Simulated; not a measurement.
System: PtZn, space group P4/mmm, 2 atoms in the cell.

```
Pt Zn
1.0
     2.86400    0.00000    0.00000
     0.00000    2.86400    0.00000
     0.00000    0.00000    3.51000
Pt Zn
1 1
Direct
  0.00000 0.00000 0.00000
  0.50000 0.50000 0.50000
```

Level of theory: r2SCAN, built-in PAW, no spin polarisation, no spin-orbit coupling, 9×9×8 k mesh, 500 eV cutoff, Fermi-Dirac smearing of 0.05 eV.

What does the calculation give for the electronic structure? The path is Γ–X–M–Γ–Z–R–A–Z|X–R|M–A.

A metal: 3 bands cross the Fermi level along this path. Bands cross the Fermi level on Γ–Z, R–A, A–Z, X–R and M–A, and not on Γ–X, X–M, M–Γ and Z–R. At Γ the nearest levels lie 1.09 eV below and 2.59 eV above the Fermi level.

Spin-orbit coupling is left out, which matters for Pt. The PAW data sets were made with another functional. The cell is at −3 GPa in this functional.

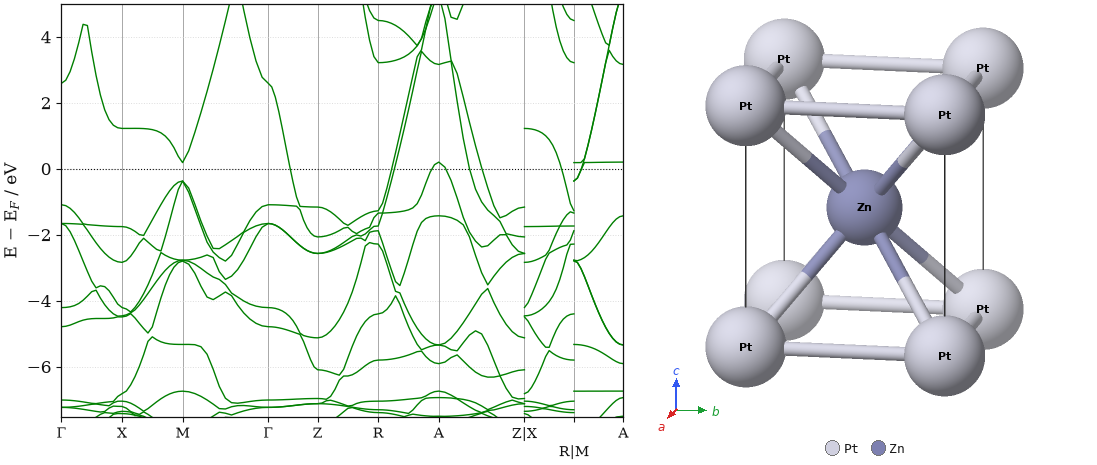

Band structure, beside the structure. Energies are counted from the Fermi level.

Cost: a run of the r2SCAN band structure behind this (2 atoms in its input) took 6.3 s of wall time on 2 threads of Arm Neoverse V1, with a peak memory of 0.48 GiB. The host was shared with other jobs. The program was a development build.
